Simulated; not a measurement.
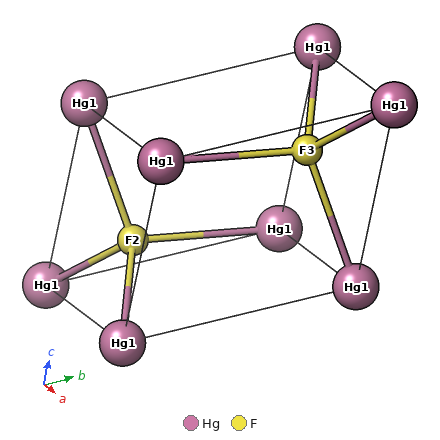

The system is HgF2 (Fm-3m, No. 225; 3 atoms in the cell); the picture shows the reference structure. The cell is strained homogeneously, by one strain along x and y and another along z, with fractional coordinates fixed (x, y and z along the cube axes). Coordinates scanned: (1) strain along x and y; (2) strain along z. The scan uses a 5 × 5 grid. All energies are given in meV/atom relative to the lowest grid point. The reference cell is the one listed in the database, not relaxed at this level. These are results of DFT r2SCAN, scalar-relativistic, plane waves, PAW, not measurements. Settings: cutoff 500 eV, k-mesh 8×8×8, gaussian smearing 0.05 eV, no spin polarisation.

Its coordinates:

```
CELL_PARAMETERS angstrom
0.00000 2.77000 2.77000
2.77000 0.00000 2.77000
2.77000 2.77000 0.00000
ATOMIC_POSITIONS crystal
Hg 0.00000 0.00000 0.00000
F 0.25000 0.25000 0.25000
F 0.75000 0.75000 0.75000
```

Range: strain along x and y from −5.0 to 5.0 %; strain along z from −5.0 to 5.0 %.

Question: What landscape does the calculation give?

Answer: The lowest grid point is at strain along x and y = 0.0 %, strain along z = 0.0 %. It is the only kind of minimum in the scanned range. The highest grid point, strain along x and y = −5.0 %, strain along z = −5.0 %, lies 136 meV/atom above the lowest. Round the minimum the valley is strongly tilted: raising strain along x and y shifts the best value of strain along z downwards (coupling k₁₂/√(k₁₁k₂₂) about 0.6). The gap on the k-mesh is 1.5 eV at the lowest point and runs from 1.3 to 1.5 eV over the map.

| strain along z ↓, strain along x and y → | −5.0 | −2.5 | 0.0 | 2.5 | 5.0 |
| --- | --- | --- | --- | --- | --- |
| 5.0 | 38 | 13 | 15 | 39 | 83 |
| 2.5 | 46 | 10 | 3 | 21 | 60 |
| 0.0 | 64 | 16 | 0 | 11 | 43 |
| −2.5 | 94 | 32 | 6 | 8 | 34 |
| −5.0 | 136 | 60 | 21 | 14 | 33 |

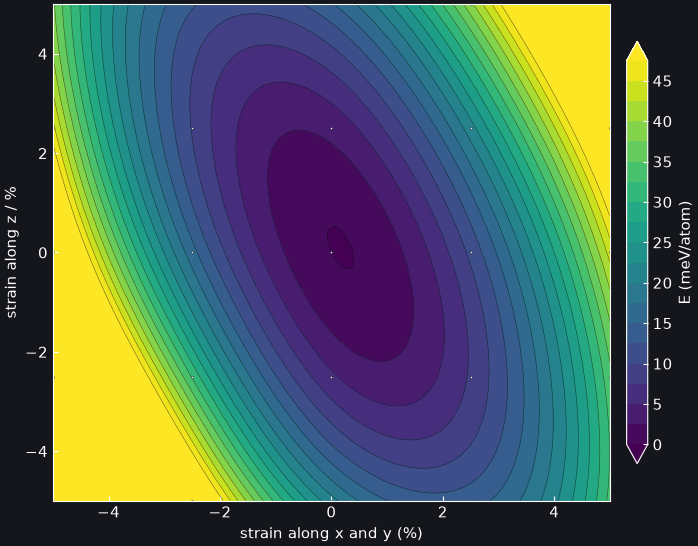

The picture shows filled contours, dots at the grid points, one colour for all values above the top of the scale. Between grid points the surface is interpolated.
